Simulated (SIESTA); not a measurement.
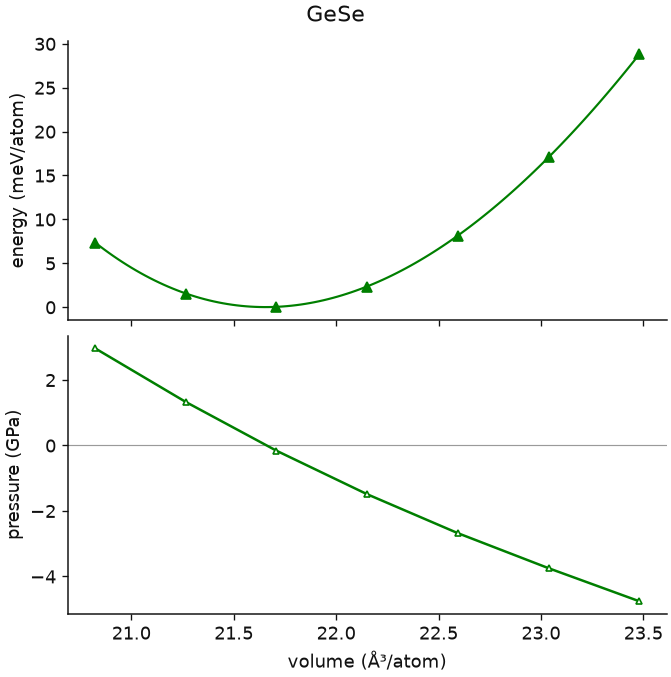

Caption: Energy and pressure against volume for GeSe, space group Fm-3m (No. 225).

A third-order Birch–Murnaghan fit gives V0 = 21.66 Å³/atom, B0 = 68.9 GPa and B′ = 4.1. The energy is 7.36 meV/atom at volume 20.82 Å³/atom and 28.83 meV/atom at 23.48 Å³/atom; the lowest computed point is at volume 21.71 Å³/atom (0.04 meV/atom), and no other minimum shows. The pressure falls from 2.97 GPa at volume 20.82 Å³/atom to −4.76 GPa at 23.48 Å³/atom, and changes sign near 21.66 Å³/atom.

Calculation (SIESTA 5.4.2): DFT in numerical atomic orbitals with pseudopotentials, no spin polarisation; energies at scaled volumes of the given cell, shape and fractions fixed, counted from the fit's minimum, third-order Birch-Murnaghan fit. Level: LDA.

k mesh 8×8×8; occupations Fermi–Dirac; smearing width 0.05 eV; potentials PseudoDojo 0.4 standard, converted to PSML, two zetas on semicore shells; program settings basis DZP, mesh cutoff 800 Ry.

Cell as given: a = 3.972 Å, b = 3.972 Å, c = 3.972 Å, α = 60.00°, β = 60.00°, γ = 60.00°; 2 atoms.

Limits of the calculation: mulliken charges of long orbitals.

Time and hardware: the LDA equation of state behind this (2 atoms in its input) needed 7.8 min of wall time on one thread of Intel Xeon Platinum 8259CL (Skylake/Cascade Lake). The host was shared with other jobs, which can slow a run.
